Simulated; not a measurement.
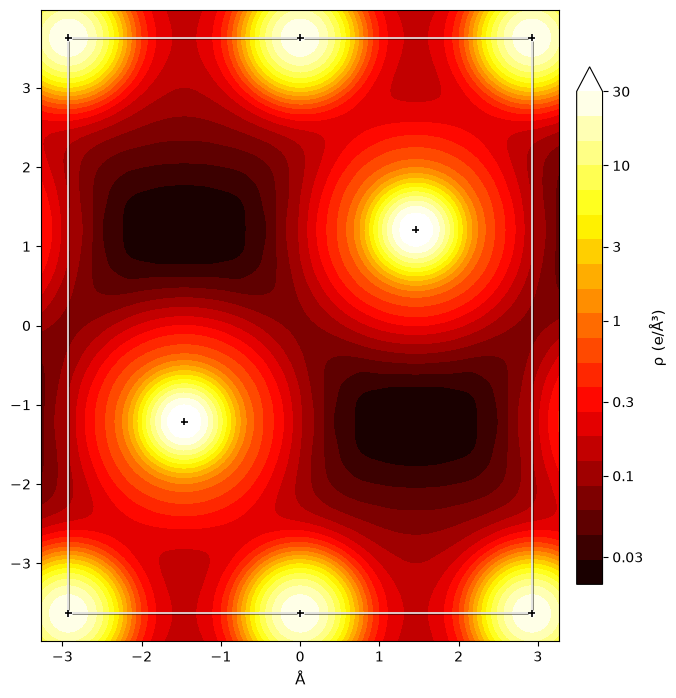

The valence pseudo-density on a plane through atoms (crosses mark nuclei in the plane).

Computed with Kohn-Sham DFT of a periodic cell, PBE, built-in PAW.

Candidates:
A. ZnSe, a = 5.67 Å, b = 5.67 Å, c = 5.67 Å, α = 90.00°, β = 90.00°, γ = 90.00°. Space group F-43m; computed pressure about 2 GPa in this cell.
B. MnSe, a = 4.19 Å, b = 4.19 Å, c = 5.85 Å, α = 90.00°, β = 90.00°, γ = 120.00°. Space group P6₃/mmc; a generated structure, not necessarily the stable one; built by placing these elements on a known structure type; computed pressure about −7 GPa in this cell; spin-polarised.

Q: Which system is this?

A: Candidate B: MnSe on the (110) plane of the conventional cell, which holds Mn and Se. Mn–Se (2.83 Å): ρ is about 0.25 e/Å³ halfway, with its minimum of 0.22 e/Å³ about 1.3 Å from Mn.

Time and hardware: of two timed runs behind this (PBE single point; inputs of 2 to 4 atoms), the shorter took 2 s of wall time and the longer 17 s, on 2 threads of Intel Xeon at 2.7 GHz. The hosts were shared with other jobs. The program was a development build.
